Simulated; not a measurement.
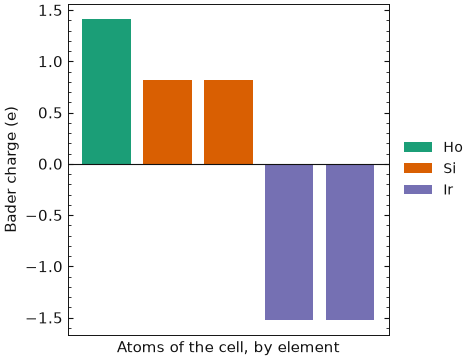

Bader charges of the atoms (positive: electrons lost).

System: HoSi2Ir2, space group I4/mmm, 5 atoms in the cell, a database entry, rescaled.

```cif
data_structure
_symmetry_space_group_name_H-M 'I4/mmm'
_symmetry_Int_Tables_number 139
_cell_length_a 4.0738
_cell_length_b 4.0738
_cell_length_c 9.7834
_cell_angle_alpha 90.000
_cell_angle_beta 90.000
_cell_angle_gamma 90.000
_cell_volume 162.36
loop_
_atom_site_label
_atom_site_type_symbol
_atom_site_symmetry_multiplicity
_atom_site_Wyckoff_symbol
_atom_site_fract_x
_atom_site_fract_y
_atom_site_fract_z
_atom_site_occupancy
Si1 Si 4 e 0.00000 0.00000 0.37500 1
Ir1 Ir 4 d 0.00000 0.50000 0.25000 1
Ho1 Ho 2 a 0.00000 0.00000 0.00000 1
```

Method: DFT with PBE, PAW plane waves, no spin polarisation, 6×6×6 k mesh, 420 eV cutoff, Fermi-Dirac smearing of 0.1 eV.

Q: Which way does charge flow, and how much?

A: The Bader charges are Ho +1.41 e, Si +0.82 e and Ir −1.52 e. Summed over the cell, Si gives up most (1.6 e) and Ir takes most (3.0 e).

The open f shell carries no moment in this run, so this isn't likely the ground state. This magnetic state lies 476 meV an atom above the lowest one found. The atoms aren't at rest in this cell (largest force 0.8 eV/Å), so the relaxed material can differ. The cell is at 6 GPa in this functional. Spin-orbit coupling is left out, which matters for Ir and Ho.

Cost: the run behind this (5 atoms in its input) took 58 s on one thread (processor not recorded). The program was a development build.
